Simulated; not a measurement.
Read the following structure.

```yaml
crystal:
  lattice:
    - [5.96007, 0.00000, 0.00000]
    - [0.00000, 5.96007, 0.00000]
    - [0.00000, 0.00000, 5.96007]
  atoms:
    - { symbol: In, position: [0.00000, 0.00000, 0.00000] }
    - { symbol: P, position: [0.25000, 0.25000, 0.25000] }
    - { symbol: In, position: [0.00000, 0.50000, 0.50000] }
    - { symbol: P, position: [0.25000, 0.75000, 0.75000] }
    - { symbol: In, position: [0.50000, 0.00000, 0.50000] }
    - { symbol: P, position: [0.75000, 0.25000, 0.75000] }
    - { symbol: In, position: [0.50000, 0.50000, 0.00000] }
    - { symbol: P, position: [0.75000, 0.75000, 0.25000] }
```

**Say what kind of structure these coordinates give.**

Chemical formula InP. The lattice is face-centred cubic and the space group F-43m (No. 216). This arrangement goes by the name zinc blende (sphalerite type). In the cell are 4 In, 4 P, which makes 4 formula units. Each In atom has four P in a tetrahedral arrangement at 2.58 Å around it. P is coordinated by four In in a tetrahedral arrangement at 2.58 Å. The bonds build a three-dimensional framework.

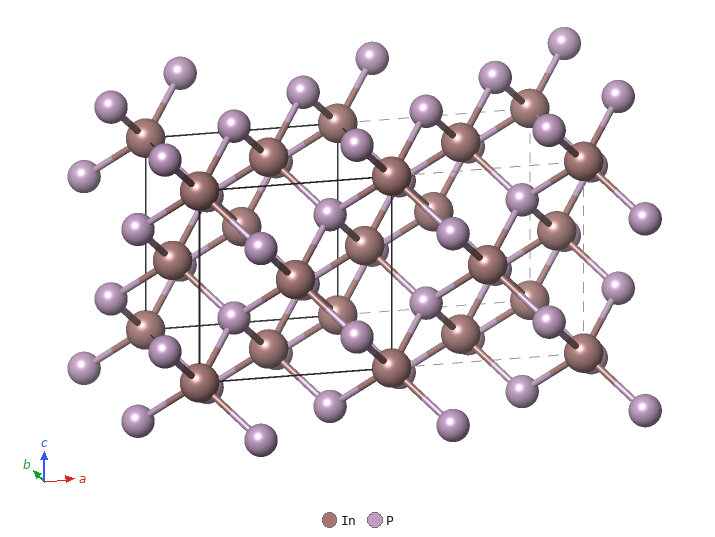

Crystal structure, ball-and-stick style, seen slightly off an axis. A 2×1×1 array of cells is drawn; the conventional unit cell has the solid edges. Periodic images bonded to atoms of the box are shown as well.

The structure comes from a structure based on an entry of the Crystallography Open Database. Earlier steps of the study may have refined or changed the cell and positions. It went into a calculation with the program.

Timing: a run of the PBE single point behind this (6 atoms in its input) needed 2.7 s on 2 threads of Intel Xeon 6975P-C (Granite Rapids), with a peak memory of 0.47 GiB. Launch command: `dft run input.yaml --threads 2 --pin off --max-ram 5120MiB --backend cpu --events-out ev --progress --plain --runs-dir out`. The host was shared, so the time is rough. The program was a development build.
